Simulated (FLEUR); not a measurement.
## Energy of GaAs along an even scaling of the cell

System: GaAs (2 atoms in the cell).
Method: Kohn-Sham DFT of a periodic cell, SCAN, all-electron, no spin polarisation (FLEUR MaX-R8.1 (later development tree)).

The 5 runs differ only in the geometry, by an even scaling of the cell at fixed fractional positions. The structure derives from an entry of the Crystallography Open Database.

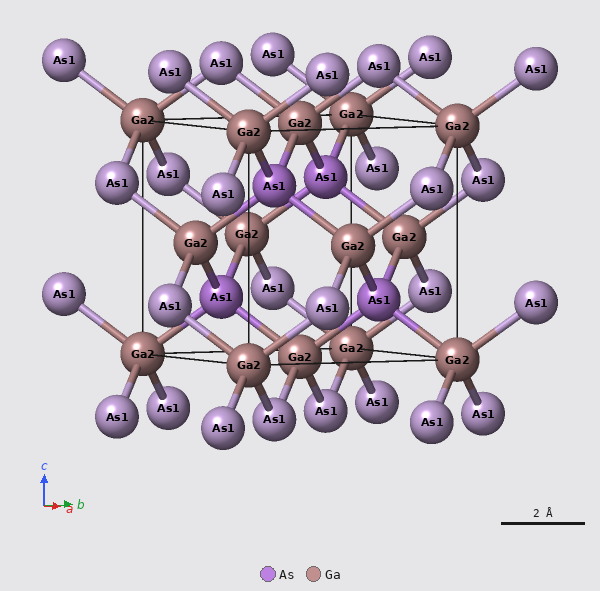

Figure 1. The structure of run 3 (ball-and-stick view of the cell 4 times as large as that of the calculation, set on its symmetry axes, seen at an oblique angle; neighbours outside the cell are drawn fainter; atoms are numbered from 1 in the order of the input).

**Input of run 3**
```
<?xml version="1.0" encoding="UTF-8" standalone="no"?>
<fleurInput fleurInputVersion="0.39">
   <comment>
      GaAs                                                                                                
   </comment>
   <calculationSetup>
      <cutoffs Kmax="4.71" Gmax="14.6" GmaxXC="14.6" numbands="0"/>
      <scfLoop itmax="60" minDistance="0.00001" maxIterBroyd="15" imix="Anderson" alpha="0.05" precondParam="0.0" spinf="2.0" sdNocoIR="T"/>
      <coreElectrons ctail="F" frcor="F" kcrel="0" coretail_lmax="0"/>
      <xcFunctional name="LibXC" relativisticCorrections="F">
         <LibXCName exchange="mgga_x_scan" correlation="mgga_c_scan"/>
         <AuxGGA exchange="117" correlation="130"/>
      </xcFunctional>
      <magnetism jspins="1"/>
      <soc l_soc="F" theta="0.0" phi="0.0" spav="F"/>
      <expertModes spex="0" secvar="F"/>
      <geometryOptimization l_f="F" forcealpha="1.0" forcemix="BFGS" epsdisp="0.00001" epsforce="0.00001"/>
      <ldaU l_linMix="F" mixParam="0.05" spinf="1.0"/>
   </calculationSetup>
   <cell>
      <bzIntegration valenceElectrons="42.0" mode="hist" fermiSmearingEnergy="0.00183747">
         <kPointListSelection listName="default-1"/>
         <!-- k-points included here -->
         <xi:include xmlns:xi="http://www.w3.org/2001/XInclude" href="kpts.xml"> </xi:include>
      </bzIntegration>
      <!-- symmetry operations included here -->
      <xi:include xmlns:xi="http://www.w3.org/2001/XInclude" href="sym.xml"> </xi:include>
      <bulkLattice scale="1.0000000000">
         <bravaisMatrix>
            <row-1>    0.0000000000000000     5.3419722953255091     5.3419722953255091</row-1>
            <row-2>    5.3419722953255091     0.0000000000000000     5.3419722953255091</row-2>
            <row-3>    5.3419722953255091     5.3419722953255091     0.0000000000000000</row-3>
         </bravaisMatrix>
      </bulkLattice>
   </cell>
   <atomSpecies>
      <species name="Arsenic (As)" element="As" atomicNumber="33">
         <mtSphere radius="2.08" gridPoints="707" logIncrement="0.017"/>
         <atomicCutoffs lmax="9" lnonsphr="7"/>
         <electronConfig flipSpins="F">
            <coreConfig>(1s1/2) (2s1/2) (2p1/2) (2p3/2) (3s1/2)</coreConfig>
            <valenceConfig>(3p1/2) (3p3/2) (4s1/2) (3d3/2) (3d5/2) (4p1/2) (4p3/2)</valenceConfig>
            <stateOccupation state="(4p1/2)" spinUp="0.500000" spinDown="0.500000"/>
            <stateOccupation state="(4p3/2)" spinUp="1.000000" spinDown="1.000000"/>
         </electronConfig>
         <energyParameters s="4" p="4" d="3" f="4"/>
         <lo type="SCLO" l="1" n="3" eDeriv="0"/>
         <lo type="SCLO" l="1" n="3" eDeriv="1"/>
         <lo type="HELO" l="2" n="4" eDeriv="0"/>
         <lo type="HELO" l="2" n="4" eDeriv="1"/>
         <lo type="SCLO" l="0" n="4" eDeriv="2"/>
         <lo type="SCLO" l="3" n="4" eDeriv="2"/>
      </species>
      <species name="Gallium (Ga)" element="Ga" atomicNumber="31">
         <mtSphere radius="2.08" gridPoints="707" logIncrement="0.017"/>
         <atomicCutoffs lmax="9" lnonsphr="7"/>
         <electronConfig flipSpins="F">
            <coreConfig>(1s1/2) (2s1/2) (2p1/2) (2p3/2)</coreConfig>
            <valenceConfig>(3s1/2) (3p1/2) (3p3/2) (4s1/2) (3d3/2) (3d5/2) (4p1/2) (4p3/2)</valenceConfig>
            <stateOccupation state="(4p1/2)" spinUp="0.166667" spinDown="0.166667"/>
            <stateOccupation state="(4p3/2)" spinUp="0.333333" spinDown="0.333333"/>
         </electronConfig>
         <energyParameters s="4" p="4" d="3" f="4"/>
         <lo type="SCLO" l="0" n="3" eDeriv="0"/>
         <lo type="SCLO" l="1" n="3" eDeriv="0"/>
         <lo type="SCLO" l="1" n="3" eDeriv="1"/>
         <lo type="HELO" l="2" n="4" eDeriv="0"/>
         <lo type="HELO" l="2" n="4" eDeriv="1"/>
         <lo type="SCLO" l="3" n="4" eDeriv="2"/>
      </species>
   </atomSpecies>
   <atomGroups>
      <atomGroup species="Arsenic (As)">
         <relPos label="                   1">-1.000/4.000 -1.000/4.000 -1.000/4.000</relPos>
         <force calculate="T" relaxXYZ="TTT"/>
      </atomGroup>
      <atomGroup species="Gallium (Ga)">
         <relPos label="                   2">.0000000000 .0000000000 .0000000000</relPos>
         <force calculate="T" relaxXYZ="TTT"/>
      </atomGroup>
   </atomGroups>
   <output dos="F" band="F" slice="F">
      <checks vchk="F" cdinf="F"/>
      <bandDOS minEnergy="-.5*Htr" maxEnergy="0.5*Htr" sigma="0.015" storeEVData="T"/>
      <vacuumDOS vacdos="F" integ="F" star="F" nstars="0" locx1="0.0" locy1="0.0" locx2="0.0" locy2="0.0" nstm="0" tworkf="0.0"/>
      <unfoldingBand unfoldBand="F" supercellX="1" supercellY="1" supercellZ="1"/>
      <plotting iplot="0" polar="F">
         <plot TwoD="T" vec1="  1.0  0.0  0.0" vec2="  0.0  1.0  0.0" vec3="  0.0  0.0  1.0" zero="  0.0  0.0  0.0" file="plot"/>
      </plotting>
      <chargeDensitySlicing numkpt="0" minEigenval="0.0" maxEigenval="0.0" nnne="0" pallst="F"/>
      <specialOutput eonly="F"/>
      <moessbauerParams electricFieldGradient="T" isomerShift="T" coreHyperfine="T" valenceHyperfine="T"/>
      <magneticCircularDichroism mcd="F" energyLo="-10.0" energyUp="0.0"/>
   </output>
  <!-- We include the file relax.xml here to enable relaxations (see documentation) -->
  <xi:include xmlns:xi="http://www.w3.org/2001/XInclude" href="relax.xml"> <xi:fallback/> </xi:include>
</fleurInput>
```

Command:
```bash
inpgen -f crystal.txt -profile fastHighL; fleur_MPI
```

Lattice vectors (Å) and fractional positions of run 3:
```
   0.000000    2.826850    2.826850
   2.826850    0.000000    2.826850
   2.826850    2.826850    0.000000
As  0.750000  0.750000  0.750000
Ga  0.000000  0.000000  0.000000
```

Run 2 has the same physical settings and fractional positions; its lattice vectors (Å) are:
```
   0.000000    2.788645    2.788645
   2.788645    0.000000    2.788645
   2.788645    2.788645    0.000000
```

**Results, with one run withheld**

| run | volume per atom (Å³) | free energy per atom, from the lowest run given (meV) | gap on the mesh (eV) |
| --- | --- | --- | --- |
| 1 | 21.234 | 21.45 | 1.27 |
| 2 | 21.686 | ? | ? |
| 3 | 22.590 | 0.00 | 0.78 |
| 4 | 23.493 | 7.01 | 0.48 |
| 5 | 23.945 | 15.76 | 0.33 |

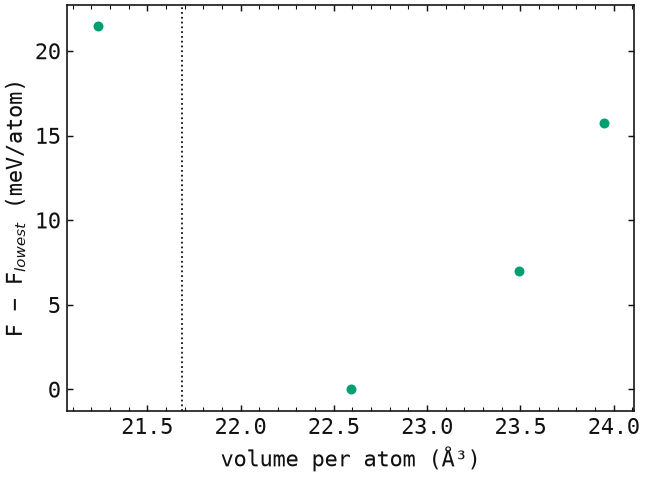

Figure 2. Free energy per atom of the runs given; the dotted line marks run 2.

What should run 2 give?

A quadratic polynomial in V^(−2/3) (the Birch–Murnaghan form), fitted to the 4 runs given, misses them by at most 0.01 meV per atom. With x = V^(−2/3) − 0.12446 Å⁻², it reads F = 0.20106 − 800.55 x + 7.3469e+05 x² (meV per atom). At run 2 it gives 9.44 meV per atom, and the run itself gives 9.40. The fit has its minimum at 22.626 Å³ per atom, where V d²F/dV² gives 72.3 GPa: the bulk modulus at this level, since symmetry fixes the shape and the positions. The gap on the mesh goes, without turning, from 1.27 eV in run 1 to 0.33 eV in run 5; run 2 has 1.10 eV. These are gaps of this functional on this mesh, which can miss the band edges; they aren't the measured gap.

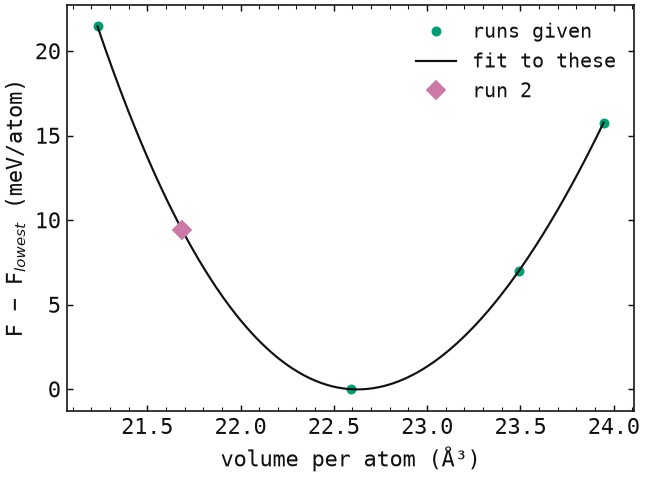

Figure 3. The fit and the withheld run.

**End of the output (run 2)**
```
[...]
The functional 'Perdew, Burke & Ernzerhof' is a correlation functional, it belongs to the 'GGA' family and is defined in the reference(s):
[1] J. P. Perdew, K. Burke, and M. Ernzerhof.,  Phys. Rev. Lett. 77, 3865 (1996)
[2] J. P. Perdew, K. Burke, and M. Ernzerhof.,  Phys. Rev. Lett. 78, 1396 (1997)
 Using same functional for VXC and EXC

 Iteration:    16   Distance:       0.00006015 me/bohr^3
The functional 'Hammer, Hansen, and Norskov' is an exchange functional, it belongs to the 'GGA' family and is defined in the reference(s):
[1] B. Hammer, L. B. Hansen, and J. K. Nørskov.,  Phys. Rev. B 59, 7413 (1999)
The functional 'Perdew, Burke & Ernzerhof' is a correlation functional, it belongs to the 'GGA' family and is defined in the reference(s):
[1] J. P. Perdew, K. Burke, and M. Ernzerhof.,  Phys. Rev. Lett. 77, 3865 (1996)
[2] J. P. Perdew, K. Burke, and M. Ernzerhof.,  Phys. Rev. Lett. 78, 1396 (1997)
 Using same functional for VXC and EXC

 Iteration:    17   Distance:       0.00005714 me/bohr^3
The functional 'Hammer, Hansen, and Norskov' is an exchange functional, it belongs to the 'GGA' family and is defined in the reference(s):
[1] B. Hammer, L. B. Hansen, and J. K. Nørskov.,  Phys. Rev. B 59, 7413 (1999)
The functional 'Perdew, Burke & Ernzerhof' is a correlation functional, it belongs to the 'GGA' family and is defined in the reference(s):
[1] J. P. Perdew, K. Burke, and M. Ernzerhof.,  Phys. Rev. Lett. 77, 3865 (1996)
[2] J. P. Perdew, K. Burke, and M. Ernzerhof.,  Phys. Rev. Lett. 78, 1396 (1997)
 Using same functional for VXC and EXC

 Iteration:    18   Distance:       0.00001525 me/bohr^3
The functional 'Hammer, Hansen, and Norskov' is an exchange functional, it belongs to the 'GGA' family and is defined in the reference(s):
[1] B. Hammer, L. B. Hansen, and J. K. Nørskov.,  Phys. Rev. B 59, 7413 (1999)
The functional 'Perdew, Burke & Ernzerhof' is a correlation functional, it belongs to the 'GGA' family and is defined in the reference(s):
[1] J. P. Perdew, K. Burke, and M. Ernzerhof.,  Phys. Rev. Lett. 77, 3865 (1996)
[2] J. P. Perdew, K. Burke, and M. Ernzerhof.,  Phys. Rev. Lett. 78, 1396 (1997)
 Using same functional for VXC and EXC

 Iteration:    19   Distance:       0.00000880 me/bohr^3

 ********************************************************************
 Run finished successfully
 Stop message:
   all done
 ********************************************************************
```

Time and hardware: 5 timed runs behind this (SCAN equation of state; inputs of 2 atoms) needed 2.7 to 3.3 min of wall time each (median 3.3 min), on one thread of Arm Neoverse V1. The hosts were shared, so the times are rough.
